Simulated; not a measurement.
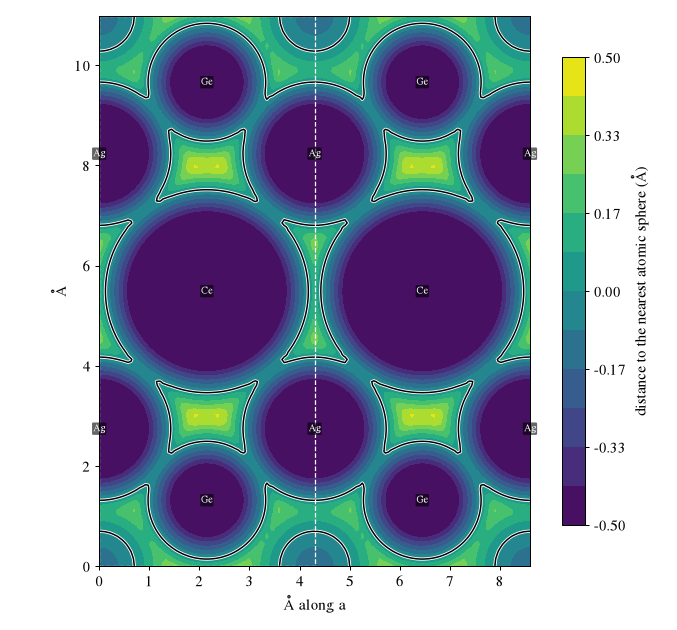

Map of the distance to the nearest atomic sphere in CeAg$_{2}$Ge$_{2}$ (I4/mmm, No. 139), computed on the section y = 0.445 (parallel to a and c; the dashed line is one cell). The black line marks the spheres' surfaces; positive values are empty space; unlabelled circles belong to atoms above or below the section.

Hard-sphere model; covalent radii (Cordero): Ce 2.04 Å, Ag 1.45 Å, Ge 1.20 Å.

Source of the atomic positions: a calculation's input that goes back to an entry of the Crystallography Open Database (an earlier step may have relaxed or displaced it).

```
Ce Ag Ge
1.0
     4.30000    0.00000    0.00000
     0.00000    4.30000    0.00000
     0.00000    0.00000   10.98000
Ce Ag Ge
2 4 4
Direct
  0.00000 0.00000 0.00000
  0.50000 0.50000 0.50000
  0.00000 0.50000 0.25000
  0.50000 0.00000 0.25000
  0.50000 0.00000 0.75000
  0.00000 0.50000 0.75000
  0.00000 0.00000 0.38000
  0.50000 0.50000 0.12000
  0.50000 0.50000 0.88000
  0.00000 0.00000 0.62000
```

> Where is the largest hole in this section, and how large is it?

At 0.555, 0.445, 0.729 (fractional), where the distance reaches 0.49 Å; it is enclosed by 2 Ag + 1 Ce + 1 Ge (then 2 Ag). It is the largest hole of the crystal.

> How much of the crystal lies outside the spheres?

About 26 % of the cell's volume, and 24 % of this section's area.

> What can pass through?

The largest sphere that fits anywhere has a diameter of 0.99 Å; the largest that can travel through the crystal, about 0.6 Å.

The run behind this (5 atoms in its input) needed 25 min of wall time on 2 threads (processor not recorded). The program was a development build.
